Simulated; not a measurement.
**What a change does: geometry relaxation on CaS**

System: CaS (2 atoms in the cell).
Method of run A: DFT, PBEsol, plane waves, PAW, no spin polarisation.

The structure derives from an entry of the Crystallography Open Database. Text and figures count atoms from 1; the logs count them from 0 in places.

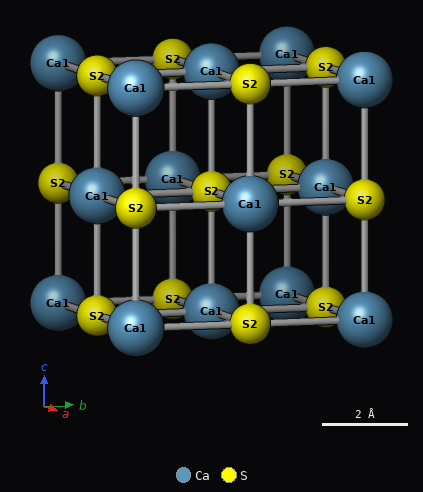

Figure 1. The input geometry (ball-and-stick view of the cell 4 times as large as that of the calculation, set on its symmetry axes, seen slightly off an axis; atoms are numbered from 1 in the order of the input). Near neighbours in the crystal (not all of them lie inside the picture): Ca has 6 S at 2.84 Å; S has 6 Ca at 2.84 Å.

## The input, run A
```yaml
crystal:
  lattice:
    - [0.0, 2.843, 2.843]
    - [2.843, 0.0, 2.843]
    - [2.843, 2.843, 0.0]
  atoms:
    - { symbol: Ca, position: [0.0, 0.0, 0.0] }
    - { symbol: S, position: [0.5, 0.5, 0.5] }
kpoints:
  mp_grid: { grid: [8, 8, 8] }
scf:
  occupations: { method: fixed }
  initial_density: { chi_scale: 0.0 }
  mixing: { algorithm: msr1, beta: 0.05 }
hamiltonian:
  xc: pbesol
  pseudopotentials: { kind: paw }
relax:
  f_tol: 0.002
  max_steps: 80
  cell: {}
output:
  forces: true
  stress: true
```

Launched with:
```bash
dft run input.yaml --threads 1 --pin off --max-ram 3072MiB --backend cpu --events-out ev --progress --plain --runs-dir out
```

Hardware: 1 thread of AMD EPYC (Zen 3), 24 GiB of memory available, shared host.

## Output, shortened to warnings, some set-up lines, iterations and results (run A)
```
Basis set: ecut = 420 eV, 893 PW (Γ), exchange–correlation on 54×54×54 points (8 copies of the dense FFT grid, shifted against one another)
Symmetry: 48 space group operations
k-points: 29 of 512
Initial density: superposition of atomic densities (chi_scale 0, normalization cell)
[...]
SCF iter   1: F=—  HF=-2683.246744 eV  |F-HF|=—  |Δ(HF+E_count)|=         —  Δρ=3.11e-2  dr2=8.36e-1  ethr=3.10e-3  ⟨swp⟩=4.1  Hψ=1944  notcnv=0  defer=9
SCF iter   2: F=—  HF=-2683.196823 eV  |F-HF|=—  |Δ(HF+E_count)|=   4.99e-2  Δρ=2.79e-2  dr2=6.57e-1  ethr=3.10e-3  ⟨swp⟩=1.0  Hψ=580  notcnv=0
SCF iter   3: F=—  HF=-2683.041292 eV  |F-HF|=—  |Δ(HF+E_count)|=   1.56e-1  Δρ=9.09e-3  dr2=3.26e-2  ethr=3.10e-3  ⟨swp⟩=2.0  Hψ=528  notcnv=0  defer=39
SCF iter   4: F=—  HF=-2683.045435 eV  |F-HF|=—  |Δ(HF+E_count)|=   4.14e-3  Δρ=3.92e-3  dr2=5.12e-3  ethr=2.04e-4  ⟨swp⟩=2.0  Hψ=412  notcnv=0  defer=53
SCF iter   5: F=—  HF=-2683.047196 eV  |F-HF|=—  |Δ(HF+E_count)|=   1.76e-3  Δρ=1.83e-4  dr2=7.90e-6  ethr=3.20e-5  ⟨swp⟩=2.1  Hψ=493  notcnv=0  defer=53
[... 24 lines ...]
SCF iter   7: F=—  HF=-2683.053849 eV  |F-HF|=—  |Δ(HF+E_count)|=  7.73e-12  Δρ=3.72e-7  dr2=8.66e-11  ethr=1.00e-12  ⟨swp⟩=1.0  Hψ=348  notcnv=0  defer=14
SCF iter   8: F=—  HF=-2683.053849 eV  |F-HF|=—  |Δ(HF+E_count)|=  1.18e-11  Δρ=2.81e-7  dr2=4.97e-11  ethr=1.00e-12  ⟨swp⟩=1.0  Hψ=348  notcnv=0  defer=14
SCF iter   9: F=-2683.053849 eV  HF=-2683.053849 eV  |F-HF|=3.64e-12  |Δ(HF+E_count)|=  1.36e-11  Δρ=8.38e-8  dr2=4.30e-12  ethr=1.00e-12  ⟨swp⟩=4.4  Hψ=1384  notcnv=0
SCF 4 converged in 9 iterations: F = -2683.053849 eV  dr2 = 4.30e-12
relax step   4: F+E_penalty+E_count = -2683.05384921 eV  Δ(F+E_penalty+E_count) = +1.194e-5 eV  max|allowed force component| = 7.494e-30 eV/Å  Δτ_max = 0.0000 Å  P = -0.042 …
basis re-selected at this cell: Δ(F+E_penalty+E_count) = +1.194e-5 eV, ΔP = -0.000 GPa vs the last step (what re-selecting the basis moved, of the pressure what is left beyond the Pulay correction that the steps carried, after the strain that the cell walked since its last selection, with what the …
SCF converged after 9 iterations
Free energy (F): -2683.053849 eV
Harris-Foulkes:  -2683.053849 eV  (|F-HF|=3.64e-12)
Internal energy: -2683.053849 eV  (E = F + TS)
E sigma→0 (E₀):  -2683.053849 eV
Fermi energy:    6.224409 eV
--- Per-component energies (eV) ---
  E_band       = -129.287510
  E_kinetic    = 386.543129
  E_local      = -809.442117  (includes V_loc(G=0)·N_el)
  E_nonlocal   = 92.929487
  E_hartree    = 265.115017
  E_xc         = -233.471938
  E_vxc        = -259.714892  (∫ρ·V_xc dr)
  E_paw        = -1421.020986  (= ΣΔE_a)
  E_vpaw       = -69.833153  (= ΣTr[D̂ρ^β])
  E_aug_tail   = -0.000005  (compensation charges beyond the density's cutoff)
  E_ewald      = -963.887179
  E_core_change = 0.180744  (= ΣΔE_core)
  E_smearing   = -0.000000  (= −TS)
  E_closure    = -0.000000  (closes the sum)
  Σ components = -2683.053849   (vs F -2683.053849, Δ=0.00e0)
--- Forces (eV/Å), atoms counted from 1 ---
  atom   1  Ca    -0.00000000     0.00000000    -0.00000000
  atom   2  S      0.00000000    -0.00000000     0.00000000
  max |Σ_I F_I| component: 1.03e-29 eV/Å
--- Stress (GPa, compression-positive) ---
       -0.041665      -0.000000      -0.000000
       -0.000000      -0.041665      -0.000000
       -0.000000      -0.000000      -0.041665
  P = ⅓ Tr σ = -0.0417 GPa (-0.417 kbar)
--- Relaxed structure (3 steps of the walk, 3 accepted, 1 SCFs on fresh bases) ---
  F+E_penalty+E_count = -2683.05384921 eV   max|allowed force component| = 7.494e-30 eV/Å   (the final SCF, on the basis selected at the relaxed cell)
  cell:  # Å, volume = 44.7172 Å³
    - [1.0190744065791185e-34, 2.817182635064266, 2.817182635064266]
    - [2.817182635064266, -3.056691386629085e-34, 2.817182635064266]
    - [2.817182635064266, 2.817182635064266, 6.114978272582976e-34]
  atoms:
    - { symbol: Ca, position: [3.881102229947491e-36, -3.704688492221957e-36, -9.702755574857186e-36] }
    - { symbol: S, position: [0.49999999999999994, 0.49999999999999994, 0.49999999999999994] }
```

The input of run B differs as follows (lines with − go, lines with + come):
```diff
-  mp_grid: { grid: [8, 8, 8] }
+  mp_grid: { grid: [12, 12, 12] }
-  occupations: { method: fixed }
-  initial_density: { chi_scale: 0.0 }
-  mixing: { algorithm: msr1, beta: 0.05 }
+  occupations: { method: fermi_dirac, width: 0.08 }
+  write_density: true
+  write_potential: true
+  elf: true
+  volumetric_format: npy
```

What does this change do to the results?

The free energy of run B is 0.03 meV per atom lower, the joint effect of these numerical settings. The SCF takes 21 iterations over all geometry steps against 26. The irreducible k-points go from 29 to 72. On the same kind of shared host run B took about 2.3 times as long. The two runs start from different initial densities, which also moves the count.

## Output, shortened to warnings, some set-up lines, iterations and results (run B)
```
Basis set: ecut = 420 eV, 893 PW (Γ), exchange–correlation on 54×54×54 points (8 copies of the dense FFT grid, shifted against one another)
Symmetry: 48 space group operations
k-points: 72 of 1728
Initial density: superposition of atomic densities (neutral atoms: chi_scale 0, normalization atom), corrected by the library's trained network
[...]
SCF iter   1: F=—  HF=-2683.051724 eV  |F-HF|=—  |Δ(HF+E_count)|=         —  Δρ=4.15e-3  dr2=1.27e-2  ethr=1.77e-3  ⟨swp⟩=6.4  Hψ=5900  notcnv=0
SCF iter   2: F=—  HF=-2683.047293 eV  |F-HF|=—  |Δ(HF+E_count)|=   4.43e-3  Δρ=1.19e-3  dr2=4.20e-4  ethr=7.97e-5  ⟨swp⟩=2.0  Hψ=1683  notcnv=0
SCF iter   3: F=—  HF=-2683.047245 eV  |F-HF|=—  |Δ(HF+E_count)|=   4.78e-5  Δρ=4.93e-4  dr2=8.45e-5  ethr=2.62e-6  ⟨swp⟩=2.0  Hψ=1335  notcnv=0
SCF iter   4: F=—  HF=-2683.047271 eV  |F-HF|=—  |Δ(HF+E_count)|=   2.60e-5  Δρ=1.35e-4  dr2=4.28e-6  ethr=5.28e-7  ⟨swp⟩=2.0  Hψ=1071  notcnv=0
SCF iter   5: F=-2683.047272 eV  HF=-2683.047272 eV  |F-HF|=3.14e-8  |Δ(HF+E_count)|=   1.05e-6  Δρ=1.02e-5  dr2=5.55e-8  ethr=2.67e-8  ⟨swp⟩=2.0  Hψ=1142  notcnv=0
[... 19 lines ...]
SCF iter   4: F=—  HF=-2683.053900 eV  |F-HF|=—  |Δ(HF+E_count)|=   1.09e-8  Δρ=1.52e-6  dr2=1.25e-9  ethr=2.11e-10  ⟨swp⟩=2.0  Hψ=1115  notcnv=0
SCF iter   5: F=—  HF=-2683.053900 eV  |F-HF|=—  |Δ(HF+E_count)|=  3.07e-10  Δρ=2.78e-7  dr2=2.67e-11  ethr=7.83e-12  ⟨swp⟩=2.0  Hψ=1140  notcnv=0
SCF iter   6: F=-2683.053900 eV  HF=-2683.053900 eV  |F-HF|=5.46e-12  |Δ(HF+E_count)|=  3.64e-12  Δρ=1.04e-7  dr2=6.80e-12  ethr=1.00e-12  ⟨swp⟩=5.8  Hψ=3238  notcnv=0
SCF 4 converged in 6 iterations: F = -2683.053900 eV  dr2 = 6.80e-12
relax step   4: F+E_penalty+E_count = -2683.05389998 eV  Δ(F+E_penalty+E_count) = +1.211e-5 eV  max|allowed force component| = 1.591e-29 eV/Å  Δτ_max = 0.0000 Å  P = -0.042 …
basis re-selected at this cell: Δ(F+E_penalty+E_count) = +1.211e-5 eV, ΔP = -0.000 GPa vs the last step (what re-selecting the basis moved, of the pressure what is left beyond the Pulay correction that the steps carried, after the strain that the cell walked since its last selection, with what the …
SCF converged after 6 iterations
Free energy (F): -2683.053900 eV
Harris-Foulkes:  -2683.053900 eV  (|F-HF|=5.46e-12)
Internal energy: -2683.053900 eV  (E = F + TS)
E sigma→0 (E₀):  -2683.053900 eV
Entropy (-TS):   -0.000000 eV (-0.000 meV/atom)
Fermi energy:    7.330719 eV
--- Per-component energies (eV) ---
  E_band       = -129.285499
  E_kinetic    = 386.542968
  E_local      = -809.435978  (includes V_loc(G=0)·N_el)
  E_nonlocal   = 92.929610
  E_hartree    = 265.112962
  E_xc         = -233.471904
  E_vxc        = -259.714859  (∫ρ·V_xc dr)
  E_paw        = -1421.020992  (= ΣΔE_a)
  E_vpaw       = -69.833175  (= ΣTr[D̂ρ^β])
  E_aug_tail   = -0.000005  (compensation charges beyond the density's cutoff)
  E_ewald      = -963.891304
  E_core_change = 0.180744  (= ΣΔE_core)
  E_smearing   = -0.000000  (= −TS)
  E_closure    = -0.000000  (closes the sum)
  Σ components = -2683.053900   (vs F -2683.053900, Δ=0.00e0)
--- Forces (eV/Å), atoms counted from 1 ---
  atom   1  Ca    -0.00000000     0.00000000    -0.00000000
  atom   2  S      0.00000000     0.00000000    -0.00000000
  max |Σ_I F_I| component: 2.71e-29 eV/Å
--- Stress (GPa, compression-positive) ---
       -0.041891      -0.000000      -0.000000
       -0.000000      -0.041891      -0.000000
       -0.000000      -0.000000      -0.041891
  P = ⅓ Tr σ = -0.0419 GPa (-0.419 kbar)
--- Relaxed structure (3 steps of the walk, 3 accepted, 1 SCFs on fresh bases) ---
  F+E_penalty+E_count = -2683.05389998 eV   max|allowed force component| = 1.591e-29 eV/Å   (the final SCF, on the basis selected at the relaxed cell)
  cell:  # Å, volume = 44.7167 Å³
    - [5.095372032895591e-34, 2.817170578411881, 2.817170578411881]
    - [2.817170578411881, 1.0190744065791177e-34, 2.817170578411881]
    - [2.817170578411881, 2.817170578411881, -1.019074406579118e-34]
  atoms:
    - { symbol: Ca, position: [5.2924121317406235e-36, -5.645239607188984e-36, -6.703722033537836e-36] }
    - { symbol: S, position: [0.49999999999999994, 0.49999999999999994, 0.49999999999999994] }
```

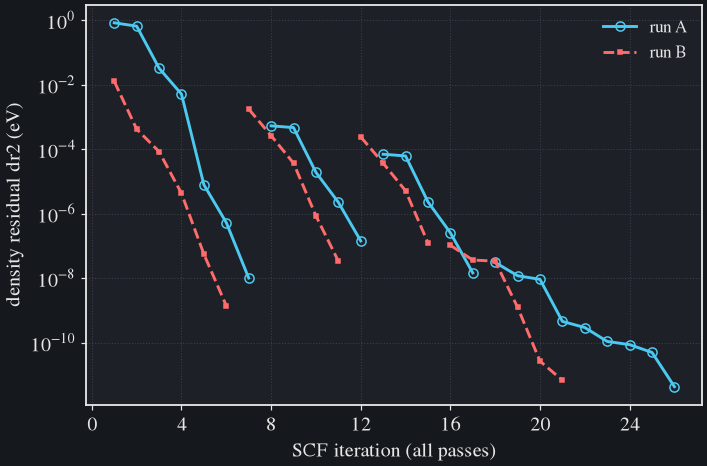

Figure 2. Convergence of the two runs: density residual dr2 against the SCF iteration. A break in a curve parts two SCF passes. Run A takes 26 iterations in all, and run B takes 21.

## The two runs side by side

| quantity | run A | run B |
| --- | --- | --- |
| outcome | converged | converged |
| free energy per atom (eV) | −1341.5269 | −1341.5269 |
| pressure (GPa) | −0.04 | −0.04 |
| largest force (eV/Å) | 0.000 | 0.000 |
| SCF iterations | 26 | 21 |
| irreducible k-points | 29 | 72 |
| wall time (shared host) | 2.6 s | 6.2 s |
